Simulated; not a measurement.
**Geometry relaxation of WSe₂ (part 3 of 3)**

Continued. System: WSe₂ (P-3m1, 12 atoms in the cell). Method: DFT PBE, scalar-relativistic, plane waves, PAW, no spin polarisation; cutoff 420 eV, 12×12×1 k-mesh, Gaussian smearing of 0.02 eV. The structure derives from a Materials Project entry.

Geometry of the input (Å; fractional positions):
```
3.3178  0.0000  0.0000
-1.6589  2.8733  0.0000
0.0000  0.0000  36.4183
W  0.6667  0.3333  0.9061
W  0.6667  0.3333  0.2805
W  0.3333  0.6667  0.7195
W  0.3333  0.6667  0.0939
Se 0.3333  0.6667  0.9518
Se 0.3333  0.6667  0.3261
Se 0.6667  0.3333  0.7652
Se 0.6667  0.3333  0.1396
Se 0.3333  0.6667  0.8604
Se 0.3333  0.6667  0.2348
Se 0.6667  0.3333  0.6739
Se 0.6667  0.3333  0.0482
```

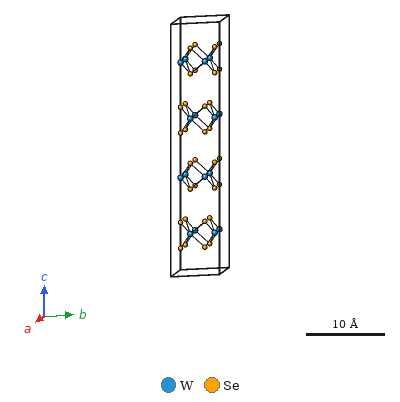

Fig. 1: The geometry at step 6 of the log (ball-and-stick view of the 2 × 2 repeat of the cell, with the vacuum cut short, seen slightly off an axis).

### Output, continued
```
  k-point 18: bands = ["-67.4264", "-67.4264", "-67.4261", "-67.4261", "-40.9573", "-40.9573", "-40.9567", "-40.9567", "-40.9563", "-40.9563", "-40.9562", "-40.9562", "-40.9560", "-40.9560", "-40.9558", "-40.9558", "-40.9554", "-40.9554", "-40.9552", "-40.9552", "-40.9283", "-40.9283", "-40.9276", "-40.9276", "-40.9275", "-40.9275", "-40.9269", "-40.9269", "-40.9266", "-40.9266", "-40.9265", "-40.9265", "-40.9257", "-40.9257", "-40.9255", "-40.9255", "-40.9115", "-40.9115", "-40.9107", "-40.9107", "-40.9092", "-40.9092", "-40.9082", "-40.9082", "-31.7494", "-31.7494", "-31.7492", "-31.7492", "-31.7256", "-31.7256", "-31.7253", "-31.7253", "-31.6498", "-31.6498", "-31.6495", "-31.6495", "-5.9373", "-5.9373", "-5.9367", "-5.9367", "-5.8096", "-5.8096", "-5.8089", "-5.8089", "1.2659", "1.2718", "1.2792", "1.2849", "1.3731", "1.3731", "1.3739", "1.3739", "2.2509", "2.2601", "2.2714", "2.2800", "2.8354", "2.8354", "2.8407", "2.8407", "3.3110", "3.3110", "3.3172", "3.3172", "4.2330", "4.2330", "4.2365", "4.2365", "6.5476", "6.5586", "6.5723", "6.5829", "8.1151", "8.1151", "8.1153", "8.1153", "9.2622", "9.3369", "9.4329", "9.5109", "9.9952", "9.9952", "10.0057", "10.0057", "11.3584", "11.3584", "11.3926", "11.3926", "12.3412", "12.3412", "12.3892"]
--- Relaxed structure (9 steps of the walk, 9 accepted, 1 SCFs on fresh bases) ---
  F+E_penalty+E_count = -85298.65419109 eV   max|allowed force component| = 3.193e-4 eV/Å   (the final SCF, on the basis selected at the relaxed cell)
  cell:  # Å, volume = 370.2381 Å³
    - [3.3206779320554043, -3.879102636129341e-33, 3.15177089185509e-33]
    - [-1.6603389660277021, 2.8757914469463564, 1.99977705916444e-32]
    - [4.4242137386084017e-32, 3.31317058921351e-31, 38.77010428012312]
  atoms:
    - { symbol: W, position: [0.6666666666666666, 0.3333333333333333, 0.9017078280624027] }
    - { symbol: W, position: [0.6666666666666666, 0.3333333333333333, 0.29463545627505766] }
    - { symbol: W, position: [0.3333333333333333, 0.6666666666666666, 0.7053645437249422] }
    - { symbol: W, position: [0.3333333333333333, 0.6666666666666666, 0.09829217193759689] }
    - { symbol: Se, position: [0.3333333333333333, 0.6666666666666666, 0.9449957681435559] }
    - { symbol: Se, position: [0.3333333333333333, 0.6666666666666666, 0.33791850818624025] }
    - { symbol: Se, position: [0.6666666666666666, 0.3333333333333333, 0.7486531807736483] }
    - { symbol: Se, position: [0.6666666666666666, 0.3333333333333333, 0.14158017292787078] }
    - { symbol: Se, position: [0.3333333333333333, 0.6666666666666666, 0.858419827072129] }
    - { symbol: Se, position: [0.3333333333333333, 0.6666666666666666, 0.25134681922635155] }
    - { symbol: Se, position: [0.6666666666666666, 0.3333333333333333, 0.6620814918137595] }
    - { symbol: Se, position: [0.6666666666666666, 0.3333333333333333, 0.05500423185644362] }
```

### Trajectory as extended XYZ (Å, eV, eV/Å), 10 frames, from step=1 to step=10
```
12
Lattice="3.3178 0.0000 0.0000 -1.6589 2.8733 0.0000 0.0000 0.0000 36.4183" Properties=species:S:1:pos:R:3:forces:R:3 step=1 energy=-85298.59715 pressure_GPa=1.26
W     1.6589    0.9578   32.9990    0.0000   0.0000   0.0102
W     1.6589    0.9578   10.2142    0.0000   0.0000   0.0041
W     0.0000    1.9156   26.2041    0.0000   0.0000  -0.0041
W     0.0000    1.9156    3.4193    0.0000   0.0000  -0.0102
Se    0.0000    1.9156   34.6625    0.0000   0.0000   0.2445
Se    0.0000    1.9156   11.8763    0.0000   0.0000   0.2936
Se    1.6589    0.9578   27.8675    0.0000   0.0000   0.2430
Se    1.6589    0.9578    5.0822    0.0000   0.0000   0.2474
Se    0.0000    1.9156   31.3361    0.0000   0.0000  -0.2474
Se    0.0000    1.9156    8.5509    0.0000   0.0000  -0.2430
Se    1.6589    0.9578   24.5420    0.0000   0.0000  -0.2936
Se    1.6589    0.9578    1.7558    0.0000   0.0000  -0.2445
12
Lattice="3.3191 0.0000 0.0000 -1.6596 2.8744 0.0000 0.0000 0.0000 37.2046" Properties=species:S:1:pos:R:3:forces:R:3 step=2 energy=-85298.61455 pressure_GPa=-0.95
W     1.6596    0.9581   33.7364    0.0000   0.0000  -0.0141
W     1.6596    0.9581   10.6206    0.0000   0.0000   0.0197
W     0.0000    1.9163   26.5840    0.0000   0.0000  -0.0197
W     0.0000    1.9163    3.4682    0.0000   0.0000   0.0141
Se    0.0000    1.9163   35.4324    0.0000   0.0000  -0.3079
Se    0.0000    1.9163   12.3197    0.0000   0.0000  -0.3365
Se    1.6596    0.9581   28.2825    0.0000   0.0000  -0.3340
Se    1.6596    0.9581    5.1647    0.0000   0.0000  -0.3002
Se    0.0000    1.9163   32.0399    0.0000   0.0000   0.3002
Se    0.0000    1.9163    8.9221    0.0000   0.0000   0.3340
Se    1.6596    0.9581   24.8849    0.0000   0.0000   0.3365
Se    1.6596    0.9581    1.7722    0.0000   0.0000   0.3079
12
Lattice="3.3309 0.0000 0.0000 -1.6655 2.8846 0.0000 0.0000 0.0000 37.4479" Properties=species:S:1:pos:R:3:forces:R:3 step=3 energy=-85298.64140 pressure_GPa=-0.30
W     1.6655    0.9615   33.9162    0.0000   0.0000  -0.0048
W     1.6655    0.9615   10.7354    0.0000   0.0000   0.0068
W     0.0000    1.9231   26.7124    0.0000   0.0000  -0.0068
W     0.0000    1.9231    3.5317    0.0000   0.0000   0.0048
Se    0.0000    1.9231   35.5910    0.0000   0.0000  -0.0172
Se    0.0000    1.9231   12.4112    0.0000   0.0000  -0.0244
Se    1.6655    0.9615   28.3883    0.0000   0.0000  -0.0295
Se    1.6655    0.9615    5.2066    0.0000   0.0000  -0.0126
Se    0.0000    1.9231   32.2413    0.0000   0.0000   0.0126
Se    0.0000    1.9231    9.0595    0.0000   0.0000   0.0295
Se    1.6655    0.9615   25.0367    0.0000   0.0000   0.0244
Se    1.6655    0.9615    1.8569    0.0000   0.0000   0.0172
12
Lattice="3.3198 0.0000 0.0000 -1.6599 2.8750 0.0000 0.0000 0.0000 37.7152" Properties=species:S:1:pos:R:3:forces:R:3 step=4 energy=-85298.64741 pressure_GPa=0.18
W     1.6599    0.9583   34.1202    0.0000   0.0000  -0.0011
W     1.6599    0.9583   10.8642    0.0000   0.0000   0.0025
W     0.0000    1.9167   26.8511    0.0000   0.0000  -0.0025
W     0.0000    1.9167    3.5951    0.0000   0.0000   0.0011
Se    0.0000    1.9167   35.7968    0.0000   0.0000   0.0268
Se    0.0000    1.9167   12.5407    0.0000   0.0000   0.0319
Se    1.6599    0.9583   28.5280    0.0000   0.0000   0.0253
Se    1.6599    0.9583    5.2716    0.0000   0.0000   0.0297
Se    0.0000    1.9167   32.4436    0.0000   0.0000  -0.0297
Se    0.0000    1.9167    9.1873    0.0000   0.0000  -0.0253
Se    1.6599    0.9583   25.1746    0.0000   0.0000  -0.0319
Se    1.6599    0.9583    1.9185    0.0000   0.0000  -0.0268
12
Lattice="3.3196 0.0000 0.0000 -1.6598 2.8748 0.0000 0.0000 0.0000 37.9794" Properties=species:S:1:pos:R:3:forces:R:3 step=5 energy=-85298.64958 pressure_GPa=0.13
W     1.6598    0.9583   34.3261    0.0000   0.0000  -0.0001
W     1.6598    0.9583   10.9989    0.0000   0.0000   0.0012
W     0.0000    1.9166   26.9804    0.0000   0.0000  -0.0012
W     0.0000    1.9166    3.6533    0.0000   0.0000   0.0001
Se    0.0000    1.9166   36.0036    0.0000   0.0000   0.0158
Se    0.0000    1.9166   12.6761    0.0000   0.0000   0.0219
Se    1.6598    0.9583   28.6580    0.0000   0.0000   0.0168
Se    1.6598    0.9583    5.3308    0.0000   0.0000   0.0171
Se    0.0000    1.9166   32.6486    0.0000   0.0000  -0.0171
Se    0.0000    1.9166    9.3214    0.0000   0.0000  -0.0168
Se    1.6598    0.9583   25.3033    0.0000   0.0000  -0.0219
Se    1.6598    0.9583    1.9758    0.0000   0.0000  -0.0158
12
Lattice="3.3207 0.0000 0.0000 -1.6603 2.8758 0.0000 0.0000 0.0000 38.4257" Properties=species:S:1:pos:R:3:forces:R:3 step=6 energy=-85298.65121 pressure_GPa=0.03
W     1.6603    0.9586   34.6817    0.0000   0.0000   0.0000
W     1.6603    0.9586   11.2337    0.0000   0.0000   0.0004
W     0.0000    1.9172   27.1920    0.0000   0.0000  -0.0004
W     0.0000    1.9172    3.7440    0.0000   0.0000   0.0000
Se    0.0000    1.9172   36.3597    0.0000   0.0000   0.0047
Se    0.0000    1.9172   12.9114    0.0000   0.0000   0.0073
Se    1.6603    0.9586   28.8699    0.0000   0.0000   0.0053
Se    1.6603    0.9586    5.4219    0.0000   0.0000   0.0048
Se    0.0000    1.9172   33.0038    0.0000   0.0000  -0.0048
Se    0.0000    1.9172    9.5558    0.0000   0.0000  -0.0053
Se    1.6603    0.9586   25.5143    0.0000   0.0000  -0.0073
Se    1.6603    0.9586    2.0661    0.0000   0.0000  -0.0047
12
Lattice="3.3207 0.0000 0.0000 -1.6604 2.8758 0.0000 0.0000 0.0000 38.6494" Properties=species:S:1:pos:R:3:forces:R:3 step=7 energy=-85298.65132 pressure_GPa=0.01
W     1.6604    0.9586   34.8615    0.0000   0.0000   0.0000
W     1.6604    0.9586   11.3542    0.0000   0.0000   0.0003
W     0.0000    1.9172   27.2952    0.0000   0.0000  -0.0003
W     0.0000    1.9172    3.7879    0.0000   0.0000   0.0000
Se    0.0000    1.9172   36.5396    0.0000   0.0000   0.0023
Se    0.0000    1.9172   13.0321    0.0000   0.0000   0.0027
Se    1.6604    0.9586   28.9734    0.0000   0.0000   0.0021
Se    1.6604    0.9586    5.4660    0.0000   0.0000   0.0021
Se    0.0000    1.9172   33.1834    0.0000   0.0000  -0.0021
Se    0.0000    1.9172    9.6760    0.0000   0.0000  -0.0021
Se    1.6604    0.9586   25.6173    0.0000   0.0000  -0.0027
Se    1.6604    0.9586    2.1098    0.0000   0.0000  -0.0023
12
Lattice="3.3207 0.0000 0.0000 -1.6603 2.8758 0.0000 0.0000 0.0000 38.7521" Properties=species:S:1:pos:R:3:forces:R:3 step=8 energy=-85298.65126 pressure_GPa=0.00
W     1.6603    0.9586   34.9445    0.0000   0.0000   0.0000
W     1.6603    0.9586   11.4114    0.0000   0.0000   0.0002
W     0.0000    1.9172   27.3408    0.0000   0.0000  -0.0002
W     0.0000    1.9172    3.8077    0.0000   0.0000   0.0000
Se    0.0000    1.9172   36.6227    0.0000   0.0000   0.0004
Se    0.0000    1.9172   13.0894    0.0000   0.0000   0.0004
Se    1.6603    0.9586   29.0191    0.0000   0.0000   0.0002
Se    1.6603    0.9586    5.4859    0.0000   0.0000   0.0002
Se    0.0000    1.9172   33.2662    0.0000   0.0000  -0.0002
Se    0.0000    1.9172    9.7331    0.0000   0.0000  -0.0002
Se    1.6603    0.9586   25.6627    0.0000   0.0000  -0.0004
Se    1.6603    0.9586    2.1294    0.0000   0.0000  -0.0004
12
Lattice="3.3207 0.0000 0.0000 -1.6603 2.8758 0.0000 0.0000 0.0000 38.7701" Properties=species:S:1:pos:R:3:forces:R:3 step=9 energy=-85298.65124 pressure_GPa=-0.00
W     1.6603    0.9586   34.9593    0.0000   0.0000   0.0000
W     1.6603    0.9586   11.4230    0.0000   0.0000   0.0001
W     0.0000    1.9172   27.3471    0.0000   0.0000  -0.0001
W     0.0000    1.9172    3.8108    0.0000   0.0000   0.0000
Se    0.0000    1.9172   36.6376    0.0000   0.0000   0.0000
Se    0.0000    1.9172   13.1011    0.0000   0.0000   0.0001
Se    1.6603    0.9586   29.0254    0.0000   0.0000  -0.0001
Se    1.6603    0.9586    5.4891    0.0000   0.0000  -0.0001
Se    0.0000    1.9172   33.2810    0.0000   0.0000   0.0001
Se    0.0000    1.9172    9.7447    0.0000   0.0000   0.0001
Se    1.6603    0.9586   25.6690    0.0000   0.0000  -0.0001
Se    1.6603    0.9586    2.1325    0.0000   0.0000   0.0000
12
Lattice="3.3207 0.0000 0.0000 -1.6603 2.8758 0.0000 0.0000 0.0000 38.7701" Properties=species:S:1:pos:R:3:forces:R:3 step=10 energy=-85298.65419 pressure_GPa=-0.00
W     1.6603    0.9586   34.9593    0.0000   0.0000   0.0000
W     1.6603    0.9586   11.4230    0.0000   0.0000   0.0001
W     0.0000    1.9172   27.3471    0.0000   0.0000  -0.0001
W     0.0000    1.9172    3.8108    0.0000   0.0000   0.0000
Se    0.0000    1.9172   36.6376    0.0000   0.0000  -0.0002
Se    0.0000    1.9172   13.1011    0.0000   0.0000  -0.0002
Se    1.6603    0.9586   29.0254    0.0000   0.0000  -0.0003
Se    1.6603    0.9586    5.4891    0.0000   0.0000  -0.0003
Se    0.0000    1.9172   33.2810    0.0000   0.0000   0.0003
Se    0.0000    1.9172    9.7447    0.0000   0.0000   0.0003
Se    1.6603    0.9586   25.6690    0.0000   0.0000   0.0002
Se    1.6603    0.9586    2.1325    0.0000   0.0000   0.0002
```

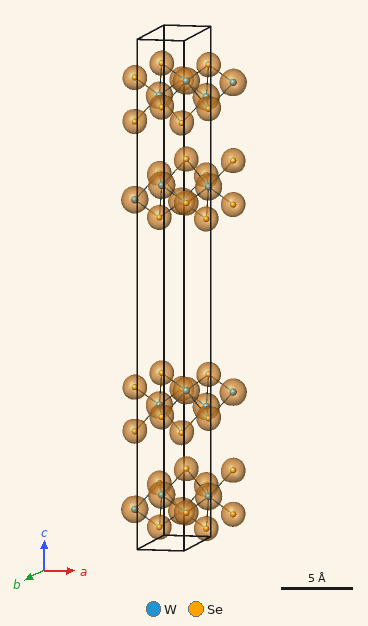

Fig. 2: Isosurface of the valence electron density at 0.8 e/Å³ (orange), seen at an oblique angle. Sticks mark near contacts. The outline is the cell set on symmetry axes. At this value the density breaks into separate islands; it holds about 70 % of the electrons treated as valence (semicore included). It is pinched off along the W–Se (2.55 Å) contacts. On the grid the lowest density along these lines, outside the cores, is 0.54 e/Å³ (W–Se, 2.55 Å). The plotted fields are those of the smooth pseudo-waves, so they aren't physical inside the PAW spheres.

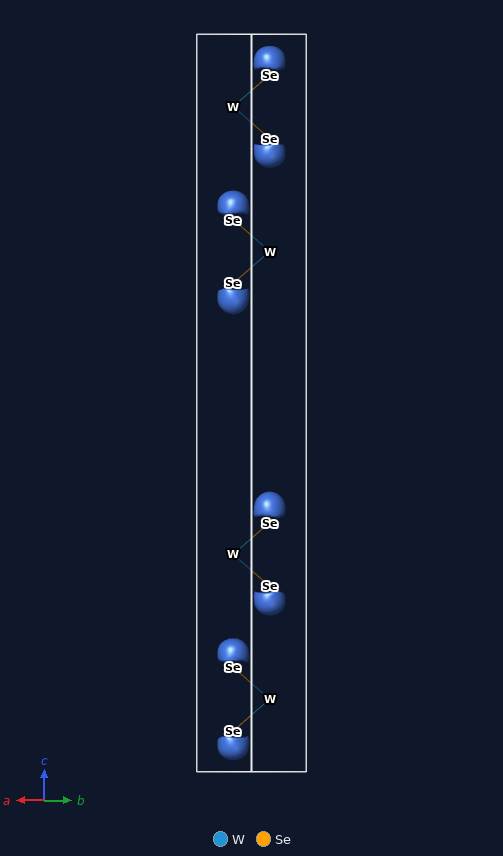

Fig. 3: Isosurface of the ELF at 0.8 (blue), seen along [110]. Only the valence region is drawn (cores and ρ < 0.01 e/Å³ removed). Sticks mark near contacts. The outline is the cell set on symmetry axes. Profiles from the grid: W–Se (2.55 Å): the ELF is about 0.55 at the midpoint.

Cost: a run of the PBE cell relaxation behind this (12 atoms in its input) took 13 min of wall time on 2 threads of Intel Xeon at 2.5 GHz (Skylake/Cascade Lake), with a peak memory of 1.2 GiB. Launch command: `dft run input.yaml --threads 2 --pin off --max-ram 5120MiB --backend cpu --events-out ev --progress --plain --runs-dir out`. The host was shared, and the program was a development build.
